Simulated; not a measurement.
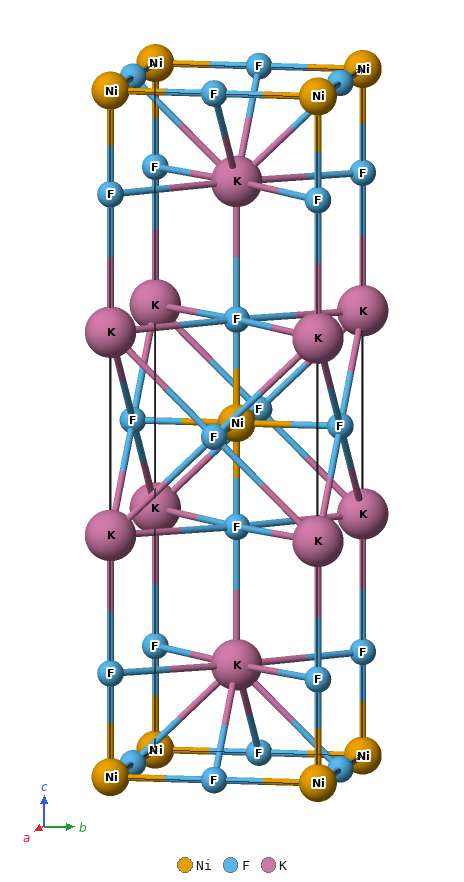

The structure above is drawn in ball-and-stick style and viewed slightly off an axis. The lines enclose the conventional unit cell; boundary atoms appear with their images.

The bonds drawn are F–K up to 3.38 Å, F–Ni up to 2.35 Å (cut-off distances).

Q: What is the chemical formula?

A: K$_{2}$NiF$_{4}$. The cell holds 4 K, 2 Ni, 8 F, counting shared atoms by their share.

Q: Which of the Bravais lattices applies?

A: Body-centred tetragonal.

Q: Which prototype does it follow?

A: K₂NiF₄ type.

Its origin is a structure as deposited in the Crystallography Open Database. Earlier steps of the study may have refined or changed the cell and positions. The program was used for an electronic-structure calculation on it.

At this level of theory the cell isn't at rest (compressed, at 4 GPa and force components up to 0.6 eV/Å), so its distances can differ from those at equilibrium, the more so the softer the solid.

Time and hardware: the run behind this (7 atoms in its input) took 49 s of wall time on 2 threads (processor not recorded). The program was a development build.
